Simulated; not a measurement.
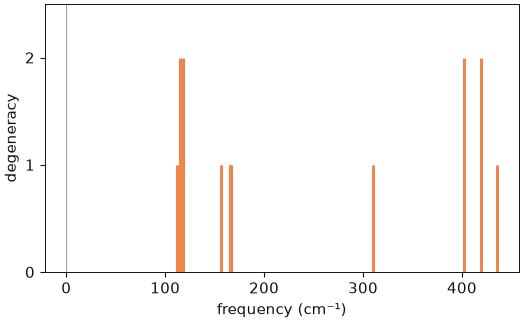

The picture above shows the zone-centre optical phonon frequencies (the three acoustic modes are left out) for Ta₂Si, space group I4/mcm (No. 140).

Starting cell:
```xyz
6
Lattice="-3.0690 3.0690 2.5202 3.0690 -3.0690 2.5202 3.0690 3.0690 -2.5202" Properties=species:S:1:pos:R:3 pbc="T T T"
Ta    2.0711    0.9979    2.5202
Ta   -0.9979    2.0711    2.5202
Ta    0.9979    2.0711    0.0000
Ta    4.0669    0.9979    0.0000
Si    0.0000    0.0000    1.2601
Si    0.0000    0.0000    3.7803
```

Computed with an electronic-structure code: harmonic phonon frequencies at the zone centre with atoms at rest in the given cell, without the long-range term of polar modes, the three translations left out, imaginary frequencies are negative; plane waves with PAW datasets, Γ-centred k mesh. Level: PBEsol, no spin polarisation.

- wave cutoff: 420 eV
- k mesh: 10×10×10
- occupations: Fermi–Dirac
- smearing width: 0.15 eV
- pressure: 0 GPa
- phonon method: linear response

This calculation gives: highest mode 435.7 cm⁻¹ and lowest optical mode 112.3 cm⁻¹.

Now the cell is compressed by 8.8 % in volume, to 14.44 Å³/atom, with shape and atoms relaxed (pressure 25 GPa against 0). What happens?

The highest mode rises from 435.7 to 507.8 cm⁻¹ (+17 %) and the lowest optical mode rises from 112.3 to 132.2 cm⁻¹ (+18 %). The shift of the highest mode amounts to a Grüneisen parameter of 1.67.

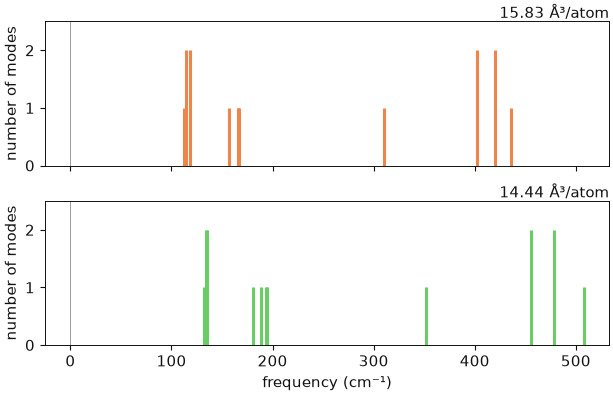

The two results together.

For both, limits of the calculation: metal sensitive to the k mesh.

Run times: of two timed runs behind this (PBEsol phonon), the shorter needed 5.9 min of wall time and the longer 18 min, on 2 threads of AMD EPYC (Zen 3) or AMD EPYC 7R43 (Zen 3). Launch command of the longer: `dft run input.yaml --threads 2 --pin off --max-ram 7168MiB --backend cpu --events-out ev --progress --plain --runs-dir out`. The hosts were shared, so the times are rough. The program was a development build.
